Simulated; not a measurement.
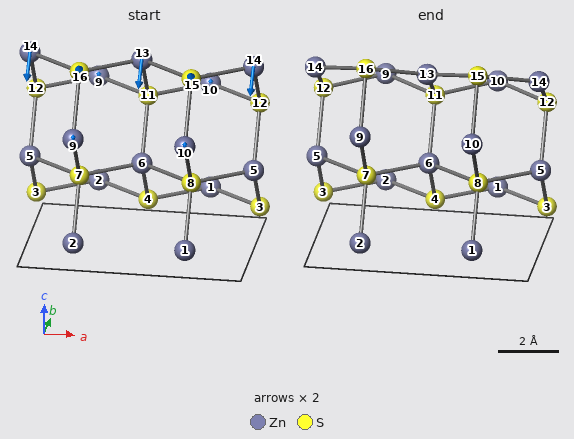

The structure of a slab of composition ZnS (cut from the F-43m phase) before (left) and after (right) a constrained relaxation, at one scale. The blue arrows give the displacements, 2 times their true length.

The picture is a ball-and-stick view of the cell of the calculation, outlined in the plane, without the vacuum (origin shifted), seen from a free direction.

Case: clean slab, lower planes held. The slab is the (1 1 0) face of ZnS. 8 atoms are held fixed.

Method: DFT PBE+D3(BJ), scalar-relativistic, plane waves, PAW. Settings: plane-wave cutoff 420 eV; k-point mesh 2 × 3 × 1; occupations gaussian; smearing width 0.05 eV; no spin polarisation; dipole correction; atoms relaxed in a fixed cell; force threshold 0.03 eV/Å; at most 70 steps.

Q: Describe what moved and what it gained.

A: Over 4 geometry steps the energy falls by 0.877 eV per cell of the calculation. Largest force component left free by the constraints: 1.1 eV/Å at the start, 0.014 eV/Å at the end. The largest moves, 0.53 Å, are those of Zn13 and Zn14. Zn13 goes at 42° to the normal (−c side). By element the largest moves are Zn 0.53 Å, S 0.19 Å. The cell stays as it was. Some distances before and after: Zn13–S15 2.328 → 2.259 Å, S7–Zn9 2.328 → 2.389 Å, S11–Zn13 2.328 → 2.272 Å, Zn5–S12 2.328 → 2.345 Å. Among the angles between lasting bonds that change: Zn10–S15–Zn13 109.5° → 92.8°, Zn5–S12–Zn14 109.5° → 95.9°, S11–Zn13–S15 109.5° → 121.6°.

A run of the PBE+D3(BJ) relaxation behind this (16 atoms in its input) took 52 s of wall time on 4 threads of Arm Neoverse V1, with a peak memory of 1.5 GiB. Command: `dft run input.yaml --threads 4 --pin off --max-ram 10240MiB --backend cpu --events-out ev --progress --plain --runs-dir out`. The host was shared with other jobs. The program was a development build.
